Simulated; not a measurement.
# Run report: Cu2O, single-point calculation

The run: single-point calculation of Cu2O (Pn-3m, 6 atoms in the cell). Method and program: DFT, pbe96, plane waves, PAW.

The structure derives from an entry of the Crystallography Open Database.

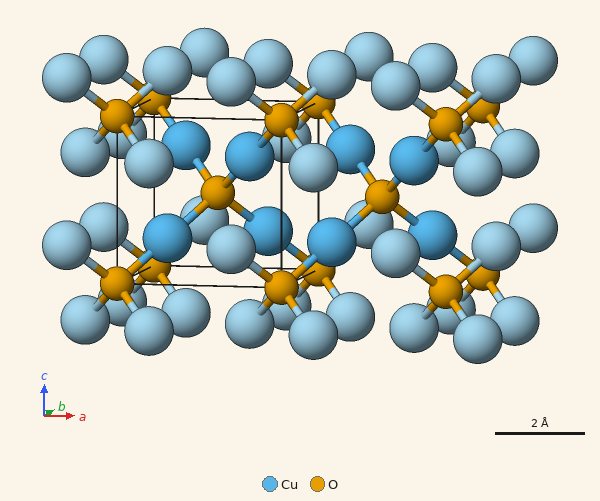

Fig. 1: The input geometry (ball-and-stick view of the cell of the calculation, repeated 2 × 1 × 1, seen slightly off an axis; neighbours outside the cell are drawn fainter).

Input:
```yaml
crystal:
  lattice:
    - [3.8236221225, 0.0, 0.0]
    - [0.0, 3.8236221225, 0.0]
    - [0.0, 0.0, 3.8236221225]
  atoms:
    - { symbol: Cu, position: [0.25, 0.25, 0.25] }
    - { symbol: Cu, position: [0.25, 0.75, 0.75] }
    - { symbol: Cu, position: [0.75, 0.75, 0.25] }
    - { symbol: Cu, position: [0.75, 0.25, 0.75] }
    - { symbol: O, position: [0.0, 0.0, 0.0] }
    - { symbol: O, position: [0.5, 0.5, 0.5] }
basis:
  ecutwfc: 420
kpoints:
  mp_grid: { grid: [10, 10, 10] }
hamiltonian:
  xc: pbe96
scf:
  occupations: { method: gaussian, width: 0.02 }
  max_iter: 50
output:
  forces: true
  eigenvalues: true
  stress: true
```

Run on 1 thread of Arm Neoverse N1, 24 GiB of memory available, shared host.

Launch command:
```bash
dft run input.yaml --threads 1 --pin off --max-ram 2560MiB --backend cpu --events-out ev --progress --plain --runs-dir out
```

What the program printed:
```
Error: YAML parse error: error: line 18 column 7: hamiltonian.xc: unknown variant `pbe96`, expected one of `lda`, `lda-pw`, `pw92`, `pbe`, `pbesol`, `rpbe`, `revpbe`, `blyp`, `pbe0`, `revpbe0`, `b3lyp`, `b3lyp5`, `hse06`, `wpbeh`, `hiss`, `lc_wpbe`, `cam_b3lyp`, `hf`, `r2scan`, `r2scanh`, `r2scan0`, `r2scan50`
  --> <input>:18:7
   |
16 |   mp_grid: { grid: [10, 10, 10] }
17 | hamiltonian:
18 |   xc: pbe96
   |       ^ hamiltonian.xc: unknown variant `pbe96`, expected one of `lda`, `lda-pw`, `pw92`, `pbe`, `pbesol`, `rpbe`, `revpbe`, `blyp`, `pbe0`, `revpbe0`, `b3lyp`, `b3lyp5`, `hse06`, `wpbeh`, `hiss`, `lc_wpbe`, `cam_b3lyp`, `hf`, `r2scan`, `r2scanh`, `r2scan0`, `r2scan50`
19 | scf:
20 |   occupations: { method: gaussian, width: 0.02 }
   |
```

Outcome:

```json
{"quantity": "outcome", "value": "refused by the program"}
{"quantity": "space group (tolerance 0.01 Å)", "value": "Pn-3m (224)"}
```

What went wrong:

This input holds a deliberate fault: an unknown functional (`hamiltonian.xc`). The program refused the input: “YAML parse error: error: line 18 column 7: hamiltonian.xc: unknown variant `pbe96`, expected one of `lda`, `lda-pw`, `pw92`, `pbe`, `pbesol`, `rpbe`, `revpbe`, `blyp`, `pbe0`, `revpbe0`, `b3lyp`, `b3lyp5`, `hse06`, `wpbeh`, `hiss`, `lc_wpbe`, `cam_b3lyp`, `hf`, `r2scan`, `r2scanh`, `r2scan0`, `r2scan50` --> …”

Timing: the run behind this (6 atoms in its input) lasted 0.03 s of wall time on one thread of Arm Neoverse N1. The machine was shared, and the program was a development build.
